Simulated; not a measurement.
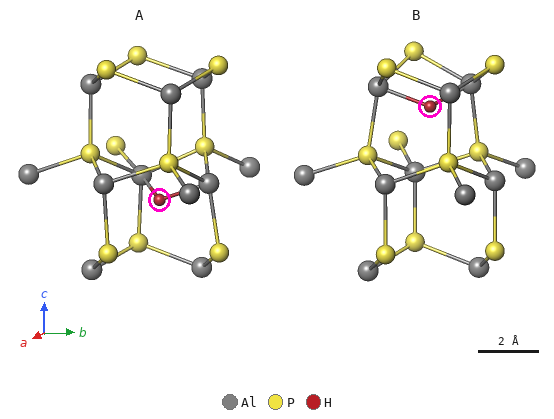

The two relaxed end points of a path for a defect cell of composition Al16P16H (cell charge −1) (33 atoms in the cell). The picture is a ball-and-stick view of the atoms within 4.6 Å of the middle of the path, seen slightly off an axis. The moving atom is ringed, with any periodic copies. Bonds to atoms that aren't drawn are left out.

The calculation used an electronic-structure code, DFT PBEsol, scalar-relativistic, plane waves, PAW.

Run with plane-wave cutoff 420 eV; k-point mesh 2 × 2 × 2; Gaussian smearing 0.02 eV; 5 movable images; climbing image.

> Predict the minimum-energy path and its barrier.

The two ends have the same energy, and the highest point, image 3, lies 1.21 eV above the start. The H atom travels furthest, 3.18 Å from end to end, along +c, on a path that bends up to 0.24 Å away from the straight line. At the highest image its nearest neighbour (Al) is 1.86 Å away, against 1.89 Å at the start, and the surrounding atoms stand up to 0.27 Å off the mean of their end positions. The band is converged.

Energies of the converged images:

```json
{"image": "0", "path (Å)": "0.00", "E (eV)": "0.000"}
{"image": "1", "path (Å)": "0.69", "E (eV)": "0.107"}
{"image": "2", "path (Å)": "1.37", "E (eV)": "0.725"}
{"image": "3", "path (Å)": "2.06", "E (eV)": "1.209"}
{"image": "4", "path (Å)": "2.73", "E (eV)": "0.850"}
{"image": "5", "path (Å)": "3.39", "E (eV)": "0.243"}
{"image": "6", "path (Å)": "4.06", "E (eV)": "0.000"}
```

The geometry at the top of the path:

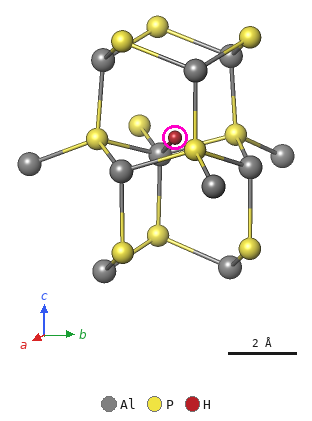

Limits of the set-up: the periodic images lie only 7.7 Å apart, so the values are limited by the cell's size; the cell is charged, on a uniform background, and energies carry no finite-size correction.

Time and hardware: the PBEsol path search behind this (33 atoms in its input) took 17 min of wall time on 4 threads of Arm Neoverse V1, with a peak memory of 3.5 GiB. Command: `dft run input.yaml --threads 4 --pin off --max-ram 8192MiB --backend cpu --events-out ev --progress --plain --runs-dir out`. The host was shared, so the time is rough. The program was a development build.
